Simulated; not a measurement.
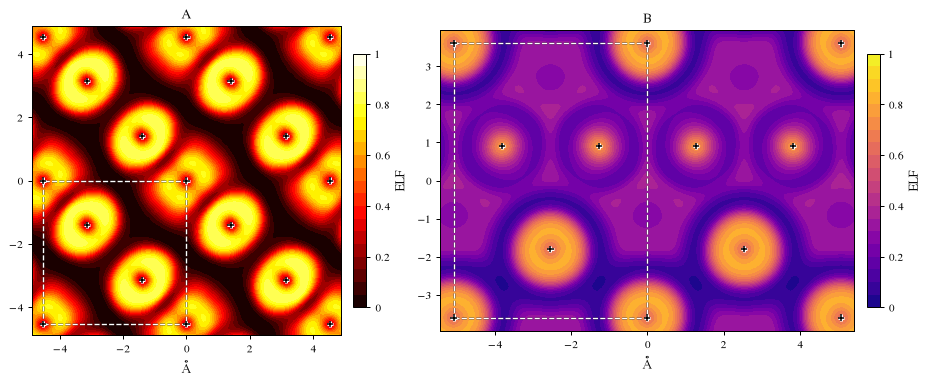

The electron localisation function of 2 systems, each on a plane through atoms (crosses mark nuclei in the plane).

Method: DFT PBE+U, scalar-relativistic, plane waves, PAW.

System 1: IrO2, the (001) plane of the conventional cell. Space group P4₂/mnm; started from the IrO2 prototype; Hubbard U of 2 eV on Ir d only; the program warned that a starting moment wasn't kept; spin-polarised, but the moments vanished.

System 2: YbNi2, the (101̄) plane of the conventional cell. Space group Cm; started from the MgCu2 prototype; changed on purpose from its base cell (atom 4 (Ni) moved 0.02 A along x); Hubbard U of 6 eV on Yb f only; spin-polarised.

Which map belongs to which system?

Answer. Panel A is system 1, IrO2: the plane holds Ir and O. Ir–O (1.98 Å): the ELF peaks at about 0.85 in the valence shell of O, 0.6 Å from its nucleus, and is about 0.20 at the midpoint (no shared electron pair shows on this line). Panel B is system 2, YbNi2: the plane holds Yb and Ni. Ni–Ni (2.54 Å): the ELF is about 0.30 at the midpoint; no shared electron pair shows on this line.

Of two timed runs behind this (inputs of 6 atoms), the shorter needed 34 s of wall time and the longer 96 s, on 4 threads of Arm Neoverse V1 or Arm Neoverse V2. Among them: PBE+U single point, 96 s. The hosts were shared, so the times are rough. The program was a development build.
